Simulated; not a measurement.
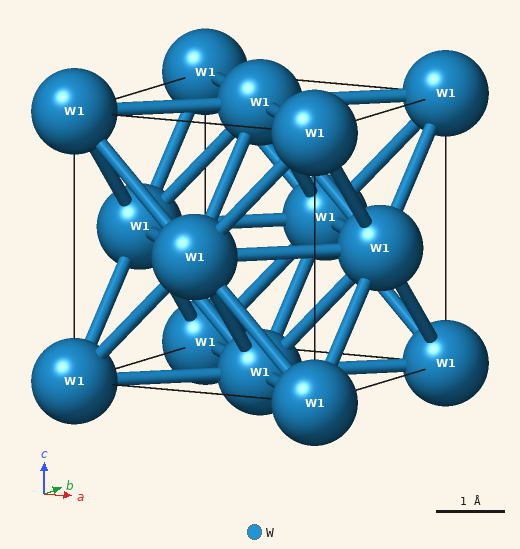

This is a symmetric starting cell of W. The picture is a ball-and-stick view of the conventional cell (4 times the calculation's cell), seen from a free direction. Lengths and directions refer to the drawn axes.

Method: DFT PBEsol, scalar-relativistic, plane waves, PAW. Settings: plane-wave cutoff 420 eV; k-point mesh 18 × 18 × 18; occupations gaussian; smearing width 0.1 eV; no spin polarisation.

The variant: All lengths are scaled by −2.6 % (volume −7.5 %), the atoms keeping their fractional coordinates. No relaxation follows. The starting cell wasn't computed here and needn't be at equilibrium, so the pressure needn't be due to the change alone.

**Predict the response.**

Among the bonded contacts that change: W–W 2.871 → 2.798 Å. The space group stays Fm-3m (No. 225). The pressure is 10.1 GPa (not all of it need come from the change, since the unchanged cell can be under pressure at this level too). All forces vanish by symmetry.

Drawn alike, the variant:

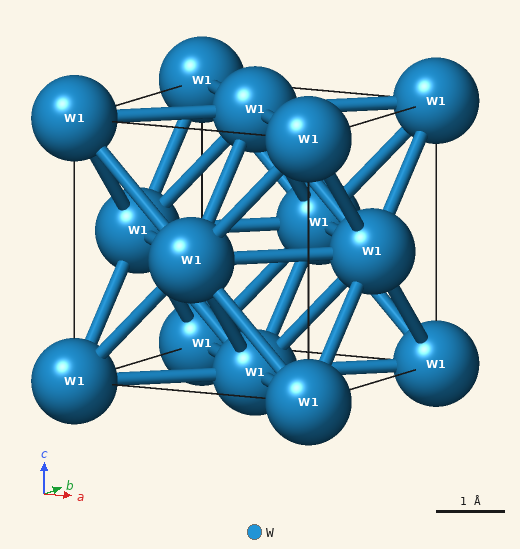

Run time: the PBEsol single point behind this took 5.5 s on one thread (processor not recorded). Command: `dft run input.yaml --threads 1 --pin off --max-ram 1331MiB --backend cpu --events-out ev --progress --plain --runs-dir out`. The program was a development build.
